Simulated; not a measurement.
The coordinates of a crystal:

```yaml
crystal:
  lattice:
    - [3.97231, 0.00000, 0.00000]
    - [-1.98616, 3.44012, 0.00000]
    - [0.00000, 0.00000, 19.45598]
  atoms:
    - { symbol: Al, position: [0.00000, 0.00000, 0.00026] }
    - { symbol: Ga, position: [0.33333, 0.66667, 0.16650] }
    - { symbol: As, position: [0.66667, 0.33333, 0.20825] }
    - { symbol: As, position: [0.33333, 0.66667, 0.04165] }
    - { symbol: Al, position: [0.66667, 0.33333, 0.33360] }
    - { symbol: Ga, position: [0.00000, 0.00000, 0.49983] }
    - { symbol: As, position: [0.33333, 0.66667, 0.54158] }
    - { symbol: As, position: [0.00000, 0.00000, 0.37499] }
    - { symbol: Al, position: [0.33333, 0.66667, 0.66693] }
    - { symbol: Ga, position: [0.66667, 0.33333, 0.83317] }
    - { symbol: As, position: [0.00000, 0.00000, 0.87491] }
    - { symbol: As, position: [0.66667, 0.33333, 0.70832] }
```

> What crystal do these data define?

Composition: AlGaAs2. The structure has R3m (No. 160) symmetry and a rhombohedral (trigonal R) lattice. Cell content 3 Al, 3 Ga, 6 As; Z = 3. The coordination shell of Al holds four As in a tetrahedral arrangement at 2.43 to 2.44 Å. Each Ga has four As in a tetrahedral arrangement at 2.43 Å. As takes two kinds of site: 3a with three Ga and one Al in a tetrahedral arrangement (2.43 Å to Ga, 2.44 Å to Al); 3a with three Al and one Ga in a tetrahedral arrangement (2.43 Å to Al, 2.43 Å to Ga). The bonds build a three-dimensional framework.

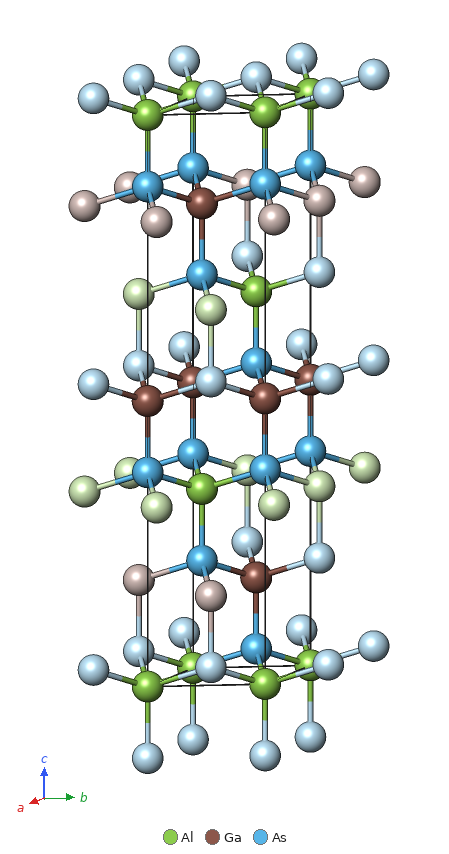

A ball-and-stick rendering, viewed slightly off an axis. One conventional unit cell is outlined, and atoms on its boundary appear in each equivalent place. Atoms of adjacent cells appear where they bond to atoms in the box, in fainter colours.

It goes back to a structure listed in the Materials Project. Earlier steps of the study, as a rule a relaxation of our own, may have changed the cell and positions, so they can lie some per cent off the listed ones. It was set up as input for a calculation with the program.

Timing: the LDA phonon run behind this was stopped at its time limit after 83 min of wall time on 4 threads of Intel Xeon at 2.5 GHz (Skylake/Cascade Lake), with a peak memory of 7.7 GiB. The command was `dft run input.yaml --threads 4 --pin off --max-ram 12288MiB --backend cpu --events-out ev --progress --plain --runs-dir out`. The host was shared with other jobs. The program was a development build.
